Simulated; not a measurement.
## Band-structure calculation of Nb2PdS5

Nb2PdS5 (16 atoms in the cell), computed with DFT PBEsol, scalar-relativistic, plane waves, PAW, no spin polarisation.

The structure derives from a Materials Project entry.

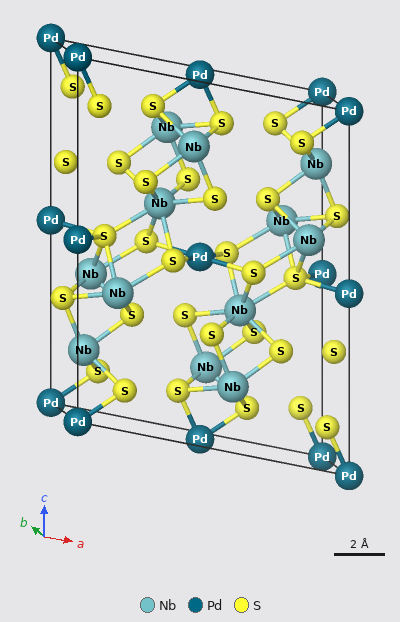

The structure as given in the input (ball-and-stick view of the cell 2 times as large as that of the calculation, set on its symmetry axes, seen slightly off an axis). An atom can appear more than once, as a periodic image.

**Summary**

| quantity | value |
| --- | --- |
| outcome | converged |
| space group (tolerance 0.01 Å) | C2/m (12) |
| electrons treated | 148 |
| free energy | −40659.6673 eV |
| Fermi energy | 10.571 eV |
| gap on the k-point mesh | none (metallic) |
| pressure | 0.00 GPa |
| largest force (length of the vector) | 0.001 eV/Å |
| hardware | 8 threads of AMD EPYC (Zen 3), 189 GiB of memory available, shared host |
| wall time | 6.8 min (CPU time 53 min) |
| peak memory | 8.9 GiB |

**Input**
```yaml
crystal:
  lattice:
    - [6.0729818899, -1.6315795241, 0.0364514921]
    - [6.0729818899, 1.6315795241, 0.0364514921]
    - [-4.2478082019, 0.0, 14.7156700384]
  atoms:
    - { symbol: Nb, position: [0.42821732, 0.42821732, 0.8187434913] }
    - { symbol: Nb, position: [0.57178268, 0.57178268, 0.1812565087] }
    - { symbol: Nb, position: [0.8522124699, 0.8522124699, 0.6248524142] }
    - { symbol: Nb, position: [0.1477875301, 0.1477875301, 0.3751475858] }
    - { symbol: Pd, position: [0.0, 0.0, 0.0] }
    - { symbol: Pd, position: [0.0, 0.0, 0.5] }
    - { symbol: S, position: [0.6478734489, 0.6478734489, 0.5052782378] }
    - { symbol: S, position: [0.3521265511, 0.3521265511, 0.4947217622] }
    - { symbol: S, position: [0.250582191, 0.250582191, 0.6953517758] }
    - { symbol: S, position: [0.749417809, 0.749417809, 0.3046482242] }
    - { symbol: S, position: [0.8266733103, 0.8266733103, 0.8882335052] }
    - { symbol: S, position: [0.1733266897, 0.1733266897, 0.1117664948] }
    - { symbol: S, position: [0.0801815726, 0.0801815726, 0.8786134864] }
    - { symbol: S, position: [0.9198184274, 0.9198184274, 0.1213865136] }
    - { symbol: S, position: [0.5057164171, 0.5057164171, 0.6871993767] }
    - { symbol: S, position: [0.4942835829, 0.4942835829, 0.3128006233] }
basis:
  ecutwfc: 420
kpoints:
  mp_grid: { grid: [12, 12, 4] }
  band_path:
    path:
      - [[0.0, 0.0, 0.0], [-0.26948082, 0.26948082, 0.0]]
      - [[-0.73051918, -0.26948082, 0.0], [-0.5, -0.5, 0.0], [0.0, 0.0, 0.0], [-0.5, -0.5, 0.5], [-0.73471445, -0.26528555, 0.5]]
      - [[-0.26528555, 0.26528555, 0.5], [0.0, 0.0, 0.5], [0.0, 0.0, 0.0]]
      - [[-0.5, 0.0, 0.5], [0.0, 0.0, 0.0], [-0.5, 0.0, 0.0]]
    npoints: 10
hamiltonian:
  xc: pbesol
scf:
  occupations: { method: gaussian, width: 0.1 }
  n_extra_bands: 40
output:
  forces: true
  stress: true
  eigenvalues: true
  populations: true
  dos: { projected: true, de: 0.02, nscf_kmesh: { grid: [18, 18, 6] } }
  bader: false
```

Command:
```bash
dft run input.yaml --threads 8 --pin off --max-ram 22528MiB --backend cpu --events-out ev --progress --plain --runs-dir out
```

**What the program printed**
```
scf.n_extra_bands = 40 over 74 filled bands (N_el = 148.0): the run solves 114 bands
Engine: dft, x86_64-unknown-linux-gnu
Pseudopotentials: kind: paw
Pseudopotential: Nb, paw, valence charge 13, recommended cutoff 420 eV (normal), Nb.paw
Pseudopotential: Pd, paw, valence charge 18, recommended cutoff 420 eV (normal), Pd.paw
Pseudopotential: S, paw, valence charge 6, recommended cutoff 420 eV (normal), S.paw
Functional definition: PBEsol
  exchange = pbesol_x
  correlation = pbesol_c
Crystal: 16 atoms, lattice volume = 292.127 Å³
Basis set: ecut = 420 eV, 5723 PW (Γ), exchange–correlation on 90×90×216 points (8 copies of the dense FFT grid, shifted against one another)
Bands: 114, of which v1, the nominal top of the filled ones, is band 74 counted from 1 (73 counted from 0)
Symmetry: 4 space group operations
Space group: C2/m (ITA 12), of the structure as read, at distance tolerance 6.6e-5 Å
k-points: 164 of 576
Non-local potential: Nb, projectors of the file, l = 0: 3, l = 1: 2, l = 2: 2, l = 3: 1
Non-local potential: Pd, projectors of the file, l = 0: 2, l = 1: 2, l = 2: 2, l = 3: 1
Non-local potential: S, projectors of the file, l = 0: 2, l = 1: 2, l = 2: 2
PAW form: soft (Blöchl's): semilocal exchange-correlation on the pseudo side does not see the compensation charge
PAW frozen core: Nb, regenerated for the run's functional, and the local potential with it (the file was generated under x = pbe(κ = 0.804, μ = 0.2195149727645171), c = pbe(β = 0.06672455060314922))
PAW frozen core: Pd, regenerated for the run's functional, and the local potential with it (the file was generated under x = pbe(κ = 0.804, μ = 0.2195149727645171), c = pbe(β = 0.06672455060314922))
PAW frozen core: S, regenerated for the run's functional, and the local potential with it (the file was generated under x = pbe(κ = 0.804, μ = 0.2195149727645171), c = pbe(β = 0.06672455060314922))
PAW one-centre angular grid: Nb, 590 points (default); XC on 64 Gauss nodes
PAW one-centre angular grid: Pd, 590 points (default); XC on 64 Gauss nodes
PAW one-centre angular grid: S, 110 points (default); XC on 64 Gauss nodes
Initial density: superposition of atomic densities (neutral atoms: chi_scale 0, normalization atom), corrected by the library's trained network
Initial wavefunctions: pseudopotential atomic-orbital guess
Functional: x = pbesol(κ = 0.804, μ = 0.12345679012345678), c = pbesol(β = 0.046)
SCF iter   1: F=—  HF=-40659.735178 eV  |F-HF|=—  |Δ(HF+E_count)|=         —  Δρ=9.81e-3  dr2=5.46e-1  ethr=1.77e-3  ⟨swp⟩=5.8  Hψ=77925  notcnv=0  defer=2300
preconditioner: auto → LDOS  [metal: Δε(μ)=0.004 eV  Ē_g=10.527 eV  σ=0.100 eV  W_gap=0.02  n_scr=66 (ndim 8)  ℏωp=21.7 eV  f_vac=0.028  D(μ)=5.11/eV (n_scr^D=22)  β→1.0]
SCF iter   2: F=—  HF=-40659.734431 eV  |F-HF|=—  |Δ(HF+E_count)|=   7.48e-4  Δρ=7.65e-3  dr2=3.42e-1  ethr=3.69e-4  ⟨swp⟩=2.0  Hψ=29040  notcnv=0  defer=5405
SCF iter   3: F=—  HF=-40659.671860 eV  |F-HF|=—  |Δ(HF+E_count)|=   6.26e-2  Δρ=2.00e-3  dr2=3.20e-2  ethr=2.31e-4  ⟨swp⟩=2.0  Hψ=21363  notcnv=0  defer=5405
SCF iter   4: F=—  HF=-40659.667697 eV  |F-HF|=—  |Δ(HF+E_count)|=   4.16e-3  Δρ=5.26e-4  dr2=2.05e-3  ethr=2.16e-5  ⟨swp⟩=2.0  Hψ=18508  notcnv=0  defer=5405
SCF iter   5: F=—  HF=-40659.667496 eV  |F-HF|=—  |Δ(HF+E_count)|=   2.01e-4  Δρ=1.44e-4  dr2=8.48e-5  ethr=1.39e-6  ⟨swp⟩=2.0  Hψ=18731  notcnv=0  defer=5405
SCF iter   6: F=—  HF=-40659.667259 eV  |F-HF|=—  |Δ(HF+E_count)|=   2.37e-4  Δρ=5.08e-5  dr2=7.45e-6  ethr=5.73e-8  ⟨swp⟩=2.1  Hψ=24428  notcnv=0  defer=3226
SCF iter   7: F=—  HF=-40659.667259 eV  |F-HF|=—  |Δ(HF+E_count)|=   7.05e-8  Δρ=1.60e-5  dr2=1.04e-6  ethr=5.04e-9  ⟨swp⟩=2.0  Hψ=19716  notcnv=0  defer=3226
SCF iter   8: F=-40659.667259 eV  HF=-40659.667259 eV  |F-HF|=7.67e-9  |Δ(HF+E_count)|=   2.33e-8  Δρ=4.36e-6  dr2=3.80e-8  ethr=6.76e-11  ⟨swp⟩=13.0  Hψ=113429  notcnv=0
SCF 1 converged in 8 iterations: F = -40659.667259 eV  dr2 = 3.80e-8
  greatest PAW one-centre occupation: 0.999 electrons in one spin orbital (limit 2), on the Pd atom at site 5 (counted from 0), in its partial waves of l = 0
NSCF: frozen V_eff on 94 k-points
NSCF: frozen V_eff on 524 k-points
SCF converged after 8 iterations
Free energy (F): -40659.667259 eV
Harris-Foulkes:  -40659.667259 eV  (|F-HF|=7.67e-9)
Internal energy: -40659.643275 eV  (E = F + TS)
E sigma→0 (E₀):  -40659.655267 eV
Entropy (-TS):   -0.023984 eV (-1.499 meV/atom)
Fermi energy:    10.571181 eV
--- Per-component energies (eV) ---
  E_band       = -1090.527291
  E_kinetic    = 3679.336368
  E_local      = -13249.891448  (includes V_loc(G=0)·N_el)
  E_nonlocal   = 1205.931647
  E_hartree    = 5283.789242
  E_xc         = -1999.029110
  E_vxc        = -2152.127443  (∫ρ·V_xc dr)
  E_paw        = -25280.635561  (= ΣΔE_a)
  E_vpaw       = -1141.359610  (= ΣTr[D̂ρ^β])
  E_aug_tail   = 0.000453  (compensation charges beyond the density's cutoff)
  E_ewald      = -10301.124242
  E_core_change = 1.979377  (= ΣΔE_core)
  E_smearing   = -0.023984  (= −TS)
  E_closure    = -0.000000  (closes the sum)
  Σ components = -40659.667259   (vs F -40659.667259, Δ=0.00e0)
--- Forces (eV/Å), atoms counted from 1 ---
  atom   1  Nb     0.00025062     0.00000000    -0.00006459
  atom   2  Nb    -0.00025062    -0.00000000     0.00006459
  atom   3  Nb    -0.00005146     0.00000000     0.00115424
  atom   4  Nb     0.00005146    -0.00000000    -0.00115424
  atom   5  Pd     0.00000000     0.00000000     0.00000000
  atom   6  Pd     0.00000000     0.00000000     0.00000000
  atom   7  S     -0.00043416    -0.00000000    -0.00026889
  atom   8  S      0.00043416     0.00000000     0.00026889
  atom   9  S     -0.00015495    -0.00000000    -0.00063241
  atom  10  S      0.00015495     0.00000000     0.00063241
  atom  11  S     -0.00029415    -0.00000000    -0.00003354
  atom  12  S      0.00029415     0.00000000     0.00003354
  atom  13  S      0.00048115     0.00000000    -0.00025645
  atom  14  S     -0.00048115    -0.00000000     0.00025645
  atom  15  S      0.00073789     0.00000000    -0.00037804
  atom  16  S     -0.00073789    -0.00000000     0.00037804
  max |Σ_I F_I| component: 1.08e-19 eV/Å
--- Stress (GPa, compression-positive) ---
        0.004018      -0.000000       0.001211
       -0.000000       0.001748       0.000000
        0.001211       0.000000      -0.000331
  P = ⅓ Tr σ = 0.0018 GPa (0.018 kbar)
--- Band table (eV; the first three rows and the last of 164) ---
  k-point 0: bands = ["-74.2392", "-74.0722", "-44.7181", "-44.7176", "-44.3120", "-44.3118", "-40.2267", "-40.1498", "-40.1012", "-39.9460", "-39.5813", "-39.4823", "-20.8813", "-20.8795", "-20.8439", "-20.8213", "-20.8145", "-20.8126", "-20.5374", "-20.5314", "-20.4709", "-20.4708", "-20.2451", "-20.2449", "-4.5346", "-3.3073", "-3.2315", "-2.7537", "-2.3989", "-2.2641", "-1.8890", "-1.8333", "-1.5823", "-1.4789", "3.2084", "4.1110", "4.3509", "4.6734", "4.9391", "4.9819", "5.2779", "5.6407", "5.7301", "5.8996", "6.4663", "6.6991", "6.9686", "6.9726", "7.0306", "7.0883", "7.3648", "7.3948", "7.7340", "7.7344", "7.9497", "8.0966", "8.1059", "8.1950", "8.2916", "8.3684", "8.4337", "8.5141", "8.5353", "8.8955", "9.1702", "9.1712", "9.4180", "9.4374", "9.6563", "10.0371", "10.0446", "10.0959", "10.1014", "10.1043", "10.4509", "10.9213", "11.3611", "11.8680", "12.4739", "12.5211", "12.8456", "12.9025", "12.9554", "13.1232", "13.5770", "13.5919", "13.5958", "13.6567", "13.7990", "14.3215", "14.3995", "14.6371", "14.6806", "14.7245", "15.2431", "15.4410", "15.9680", "16.6911", "16.6927", "17.4062", "17.8942", "17.9284", "18.1966", "18.2360", "18.2745", "18.8836", "19.2652", "19.3862", "19.8201", "20.0806", "20.2506", "20.2796", "20.5152", "20.6995"]
  k-point 1: bands = ["-74.2392", "-74.0722", "-44.7181", "-44.7176", "-44.3120", "-44.3118", "-40.2267", "-40.1498", "-40.1012", "-39.9460", "-39.5813", "-39.4823", "-20.8813", "-20.8795", "-20.8438", "-20.8215", "-20.8145", "-20.8126", "-20.5366", "-20.5321", "-20.4709", "-20.4708", "-20.2451", "-20.2449", "-4.5336", "-3.3923", "-3.1020", "-2.7669", "-2.5040", "-2.1909", "-1.8868", "-1.8362", "-1.5793", "-1.4808", "3.2092", "4.1063", "4.2843", "4.6037", "5.0909", "5.1582", "5.2779", "5.5834", "5.6847", "5.9060", "6.1434", "6.7673", "6.9129", "7.0301", "7.0845", "7.3270", "7.3537", "7.4696", "7.5841", "7.6851", "7.9127", "8.1160", "8.1704", "8.2212", "8.2804", "8.2914", "8.3845", "8.4681", "8.6604", "8.9284", "9.0847", "9.2297", "9.3285", "9.5263", "9.6212", "9.9807", "10.0224", "10.0697", "10.1394", "10.2576", "10.4442", "10.8805", "11.3824", "11.7575", "12.5015", "12.5994", "12.7799", "12.9485", "12.9576", "13.1081", "13.5679", "13.5761", "13.5982", "13.6525", "13.8088", "14.3194", "14.3617", "14.6434", "14.6742", "14.7654", "15.1228", "15.5883", "15.9600", "16.7332", "16.7948", "17.4136", "17.8385", "17.9390", "18.1463", "18.1916", "18.3425", "18.5054", "19.1677", "19.6713", "19.8420", "20.1382", "20.1816", "20.3735", "20.6147", "20.7828"]
  k-point 2: bands = ["-74.2392", "-74.0722", "-44.7181", "-44.7176", "-44.3120", "-44.3118", "-40.2267", "-40.1498", "-40.1012", "-39.9460", "-39.5813", "-39.4823", "-20.8813", "-20.8795", "-20.8436", "-20.8216", "-20.8145", "-20.8126", "-20.5356", "-20.5331", "-20.4709", "-20.4708", "-20.2451", "-20.2449", "-4.5325", "-3.4333", "-2.9912", "-2.8026", "-2.5807", "-2.1490", "-1.8844", "-1.8394", "-1.5763", "-1.4828", "3.2101", "4.0928", "4.2502", "4.5496", "5.2200", "5.2779", "5.4736", "5.5490", "5.6602", "5.6778", "5.9297", "6.7622", "7.0299", "7.0807", "7.1983", "7.2468", "7.3132", "7.5495", "7.6128", "7.6294", "7.8378", "8.1616", "8.2114", "8.2398", "8.2815", "8.2912", "8.3110", "8.3937", "8.7383", "8.9592", "9.0607", "9.2212", "9.2861", "9.5697", "9.5965", "9.9326", "10.0108", "10.0982", "10.1576", "10.3629", "10.4370", "10.8348", "11.4042", "11.6528", "12.5435", "12.6791", "12.6935", "12.9598", "13.0371", "13.0448", "13.5584", "13.5594", "13.6005", "13.6488", "13.8178", "14.3173", "14.3306", "14.6585", "14.6590", "14.7920", "15.0497", "15.7439", "15.9131", "16.7805", "16.8615", "17.5772", "17.6825", "17.8724", "18.1014", "18.1819", "18.3260", "18.3904", "18.9980", "19.8083", "19.8730", "20.0812", "20.3362", "20.4744", "20.6491", "20.7285"]
  k-point 163: bands = ["-74.2392", "-74.0722", "-44.7183", "-44.7174", "-44.3120", "-44.3118", "-40.2267", "-40.1498", "-40.1012", "-39.9460", "-39.5813", "-39.4823", "-20.8836", "-20.8777", "-20.8435", "-20.8215", "-20.8145", "-20.8126", "-20.5372", "-20.5315", "-20.4711", "-20.4710", "-20.2451", "-20.2449", "-4.1167", "-3.5127", "-2.9356", "-2.8662", "-2.3693", "-2.2875", "-2.1160", "-1.9627", "-1.9117", "-1.8818", "4.4778", "4.6203", "4.9742", "5.0424", "5.2339", "5.3743", "5.4471", "5.6066", "6.0346", "6.1299", "6.5021", "6.5325", "6.6996", "6.9687", "7.0359", "7.0985", "7.2294", "7.2587", "7.3069", "7.4757", "7.7055", "7.7705", "7.8398", "7.9259", "8.0560", "8.1713", "8.2174", "8.3398", "8.3422", "8.5299", "8.6657", "8.7394", "8.8101", "9.0565", "9.1073", "9.2146", "9.2215", "10.0891", "10.2530", "10.5592", "11.2424", "11.2784", "11.7714", "11.9002", "11.9858", "13.0859", "13.1886", "13.2168", "13.3826", "13.3879", "13.4407", "13.4420", "13.5363", "13.6438", "13.8516", "13.8896", "13.8944", "14.1941", "15.1087", "15.1527", "16.2542", "16.9615", "17.0063", "17.1199", "17.2200", "17.7378", "17.8476", "17.9414", "18.1872", "18.6350", "18.7018", "18.9281", "19.1700", "19.3776", "19.7621", "19.8453", "19.9879", "20.3007", "20.3236", "20.4826"]
--- Löwdin populations: 16 sites ---
  site symbol       q [e]
     0     Nb     12.6862
     1     Nb     12.6862
     2     Nb     12.7282
     3     Nb     12.7282
     4     Pd     17.0528
     5     Pd     17.1511
     6      S      6.2481
     7      S      6.2481
     8      S      6.1044
     9      S      6.1044
    10      S      6.2145
    11      S      6.2145
    12      S      6.2022
    13      S      6.2022
    14      S      6.1009
    15      S      6.1009
  spilling = 0.008290 (of n_electrons = 148.000000)
```

**File populations.tsv**
```
# site	symbol	l	j	q
# orbitals = lowdin
# n_electrons = 148.000000
# spilling = 0.008290
0	Nb	0_4S	-	1.950932
0	Nb	0_5S	-	0.590704
0	Nb	1_4P	-	5.992240
0	Nb	2_4D	-	4.152318
1	Nb	0_4S	-	1.950932
1	Nb	0_5S	-	0.590704
1	Nb	1_4P	-	5.992240
1	Nb	2_4D	-	4.152318
2	Nb	0_4S	-	1.951004
2	Nb	0_5S	-	0.584519
2	Nb	1_4P	-	5.992341
2	Nb	2_4D	-	4.200339
3	Nb	0_4S	-	1.951004
3	Nb	0_5S	-	0.584519
3	Nb	1_4P	-	5.992341
3	Nb	2_4D	-	4.200339
4	Pd	0_4S	-	1.995826
4	Pd	1_4P	-	5.996745
4	Pd	2_4D	-	9.060198
5	Pd	0_4S	-	1.994204
5	Pd	1_4P	-	5.995284
5	Pd	2_4D	-	9.161618
6	S	0_3S	-	1.743714
6	S	1_3P	-	4.504430
7	S	0_3S	-	1.743714
7	S	1_3P	-	4.504430
8	S	0_3S	-	1.748653
8	S	1_3P	-	4.355785
9	S	0_3S	-	1.748653
9	S	1_3P	-	4.355785
10	S	0_3S	-	1.793951
10	S	1_3P	-	4.420562
11	S	0_3S	-	1.793951
11	S	1_3P	-	4.420562
12	S	0_3S	-	1.792426
12	S	1_3P	-	4.409804
13	S	0_3S	-	1.792426
13	S	1_3P	-	4.409804
14	S	0_3S	-	1.748225
14	S	1_3P	-	4.352684
15	S	0_3S	-	1.748225
15	S	1_3P	-	4.352684
```

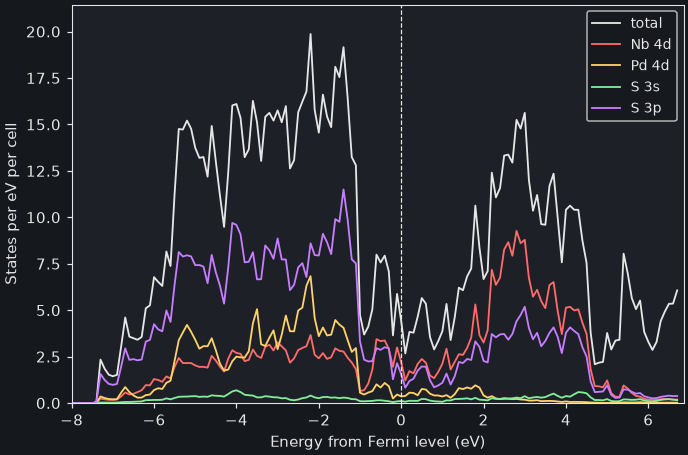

Density of states (projected on Löwdin-orthogonalised atomic shells), with energies from the Fermi level. There are states at the Fermi level: a metal at this level of theory.
